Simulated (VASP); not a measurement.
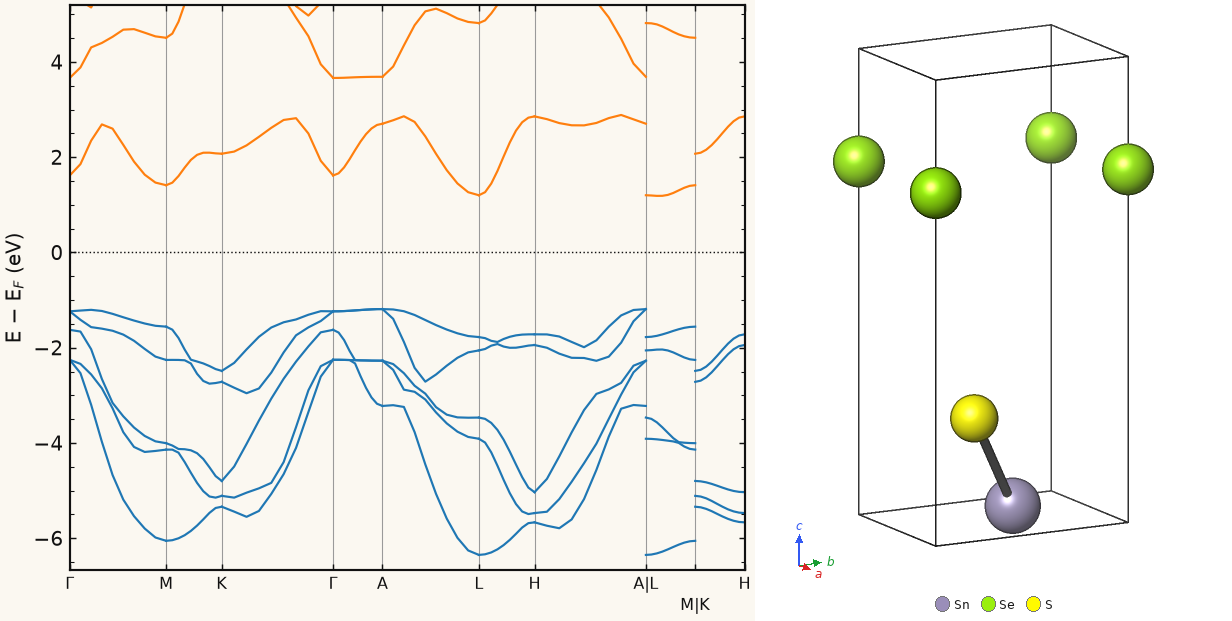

Band structure, beside the structure. Energies are counted from the Fermi level, put mid-gap where there is a gap.

System: SnSeS, space group P3m1 (No. 156), 3 atoms in the cell; a = 3.760 Å, c = 6.364 Å (hexagonal axes).

Computed with VASP: PBE0, VASP PAW PBE potentials, release 64 (Sn_d, Se, S), no spin polarisation, no spin-orbit coupling, 6×6×4 k mesh, 520 eV cutoff, Gaussian smearing of 0.02 eV.

Is there a gap? Give its size, its kind and where the band edges lie.

Answer. The bands leave a gap. The gap along this path is 2.38 eV and indirect, from the valence-band top at A to the conduction-band bottom between L and M; the smallest direct gap is 2.85 eV, at Γ. At L the lowest conduction band lies only 0.01 eV higher. At Γ the top valence band lies only 0.05 eV lower.

How many bands meet at the valence-band top?

Answer. Two bands meet at the valence-band top at A: it is doubly degenerate (spin aside).

What are the direct gaps at K, M and L?

Answer. The direct gaps are 4.56 eV at K, 2.97 eV at M and 2.98 eV at L.

The PAW data sets were made with another functional. Spin-orbit coupling is left out, which matters for Sn and Se. The k mesh is thin for exact exchange. The cell comes from a database of computed structures, and whether it is the stable form of this composition wasn't checked. The cell was derived from a database entry in an earlier step, so it needn't be the measured one.

The PBE0 band structure behind this (3 atoms in its input) took 2 h (wall time) on one MPI rank of Intel Xeon Platinum 8488C (Sapphire Rapids). Launch command: `mpirun -np 1 vasp_std > vasp.out`. The host was shared with other jobs.
